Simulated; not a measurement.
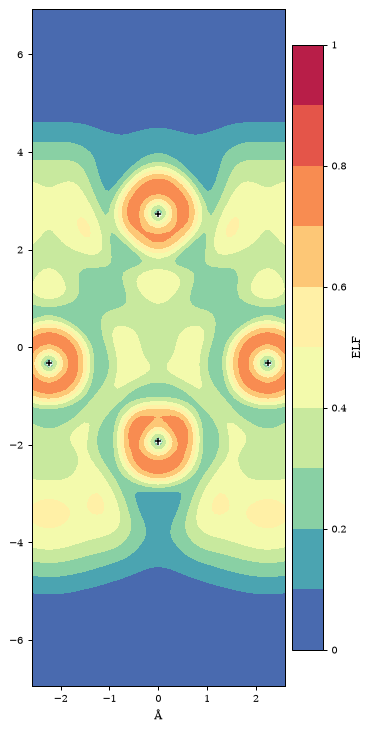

The electron localisation function on a plane through atoms (crosses mark nuclei in the plane).

The calculation used DFT PBE, scalar-relativistic, plane waves, PAW.

Candidates:
A. Re (slab), a = 2.77 Å, b = 4.48 Å, c = 19.61 Å, α = 90.00°, β = 90.00°, γ = 90.00°. Relaxed with some atoms held in place (force components of up to 1.3 eV/Å remain on those); computed without spin polarisation.
B. SnO, a = 5.47 Å, b = 5.47 Å, c = 5.07 Å, α = 90.00°, β = 90.00°, γ = 90.00°. Space group C2/m; not relaxed (largest force 1.3 eV/Å); computed pressure about 2 GPa in this cell.
C. Re6F (slab), a = 2.77 Å, b = 4.48 Å, c = 22.47 Å, α = 90.00°, β = 90.00°, γ = 90.00°. Not relaxed (largest force component 1.6 eV/Å); spin-polarised.

Which candidate gave the map?

Answer. Candidate A: Re on the (100) plane of the calculation cell, a cut from vacuum to vacuum, which holds Re. Re–Re (2.76 Å): the ELF is about 0.40 at the midpoint.

Wall time of the runs: PBE single point (2 runs, 4 to 7 atoms), 22 s to 2.2 min each; PBE relaxation (6 atoms), 3.1 min. They ran on one thread of Arm Neoverse V1 or Intel Xeon Platinum 8488C (Sapphire Rapids). This isn't a like-for-like benchmark. The hosts were shared, and the program was a development build.
